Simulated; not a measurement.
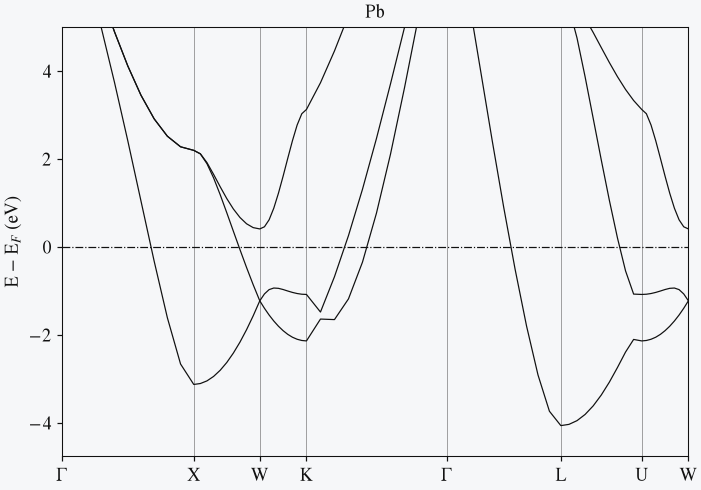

Describe the figure.

Band structure of fcc Pb, space group Fm-3m, 1 atom in the primitive cell (cubic a = 4.950 Å). PBEsol, all-electron LAPW, no spin polarisation, no spin-orbit coupling, 9×9×9 k mesh, Fermi-Dirac smearing of 0.05 eV. Energies are counted from the Fermi level. The path runs straight from each named point to the next.

A metal: 2 bands cross the Fermi level along this path. Bands cross the Fermi level on Γ–X, X–W, K–Γ, Γ–L and L–U, and not on W–K and U–W.

Spin-orbit coupling is left out, which matters for Pb. Bands are joined in order of energy, so crossings between the computed points show as kinks or gaps.

Run time: the PBEsol band structure behind this took 5.1 s on one thread of Arm Neoverse V2, with a peak memory of 0.23 GiB. The host was shared with other jobs. The program was a development build.
